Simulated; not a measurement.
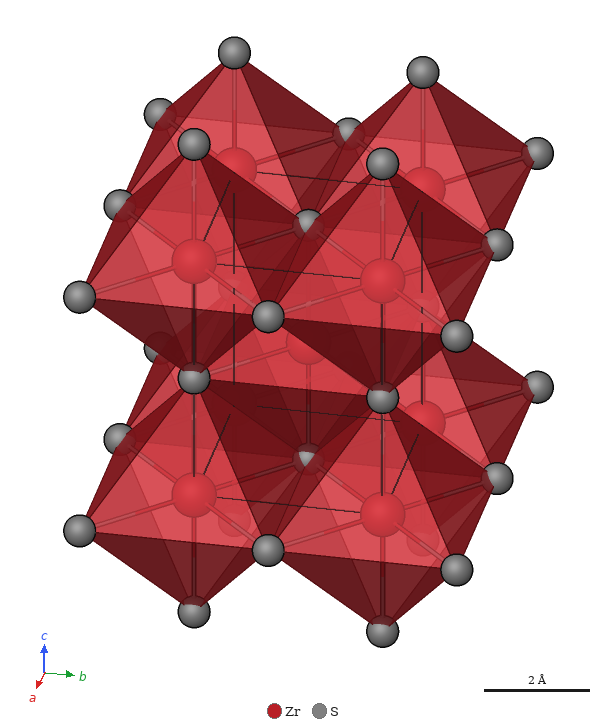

An orthographic polyhedral view of the structure, from a general direction. The frame is the conventional unit cell; atoms at its boundary are shown with their periodic copies. Some neighbours outside the box are added.

ZrS, space group I4/mmm (No. 139), a = 3.69 Å, b = 3.69 Å, c = 5.12 Å, α = 90.00°, β = 90.00°, γ = 90.00°.

Results below were computed with DFT r2SCAN, scalar-relativistic, plane waves, PAW; the settings were plane-wave cutoff 500 eV, k-points about 0.12 Å⁻¹ apart, Gaussian smearing of 0.1 eV, no spin polarisation.

> What does the calculation say: metal or gapped?

No gap: in this calculation bands cross the Fermi level.

> What is the computed pressure?

The computed pressure is 3.0 GPa (compressed: it would expand). The stress isn't hydrostatic: its largest component is 7.1 GPa in size.

The cell started as a structure as deposited in the Crystallography Open Database. Later steps of the study changed the cell or its atoms. A calculation with the program used it as input.

Cost: the r2SCAN single point behind this (4 atoms in its input) needed 23 s (wall time) on one thread of Intel Xeon 6975P-C (Granite Rapids), with a peak memory of 0.81 GiB. The host was shared with other jobs. The program was a development build.
